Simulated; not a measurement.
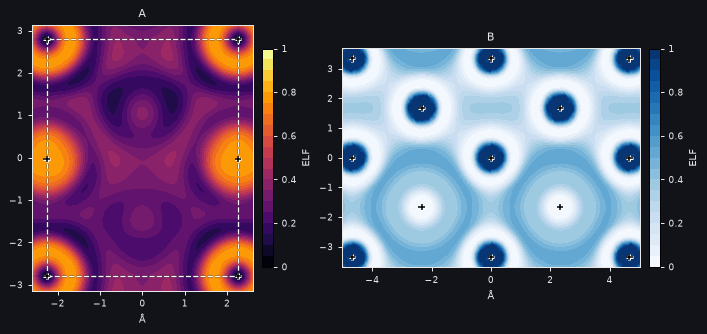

The ELF of 2 systems, each on a plane through atoms (crosses mark nuclei in the plane).

Level of theory: DFT r2SCAN, scalar-relativistic, plane waves, PAW.

System 1: Li3Pb, the (100) plane of the conventional cell. Space group I4/mmm; a structure from a database of computed crystals, not necessarily the ambient phase; started from the Li3Pb prototype, which need not be the ambient phase; computed without spin polarisation.

```
Li Pb
1.0
     4.67148    0.00000    0.00000
     0.00000    4.67148    0.00000
     0.00000    0.00000    6.68858
Li Pb
6 2
Direct
  0.00000 0.50000 0.25000
  0.50000 0.00000 0.75000
  0.50000 0.00000 0.25000
  0.00000 0.50000 0.75000
  0.00000 0.00000 0.50000
  0.50000 0.50000 0.00000
  0.00000 0.00000 0.00000
  0.50000 0.50000 0.50000
```

System 2: NbRh, the (011) plane of the conventional cell. Space group Pmma; started from the NbRh prototype; computed pressure about 8 GPa in this cell; computed without spin polarisation.

```
Nb Rh
1.0
     4.52288    0.00000    0.00000
     0.00000    2.78705    0.00000
     0.00000    0.00000    4.83894
Nb Rh
2 2
Cartesian
  1.1307 0.0000 0.9567
  3.3922 0.0000 3.8823
  1.1307 1.3935 3.3329
  3.3922 1.3935 1.5061
```

Question: Match each panel to its system.

Answer: Panel A is system 2, NbRh: the plane holds Nb and Rh. Panel B is system 1, Li3Pb: the plane holds Li and Pb. Li–Li (2.87 Å): the ELF is about 0.20 at the midpoint; no localised pair shows between them.

Timing: of two timed runs behind this (r2SCAN single point; inputs of 4 atoms), the shorter needed 12 s of wall time and the longer 32 s, on 4 threads of Arm Neoverse V1. Launch command: `dft run input.yaml --threads 4 --pin off --max-ram 9216MiB --backend cpu --events-out ev --progress --plain --runs-dir out`. The hosts were shared, and the program was a development build.
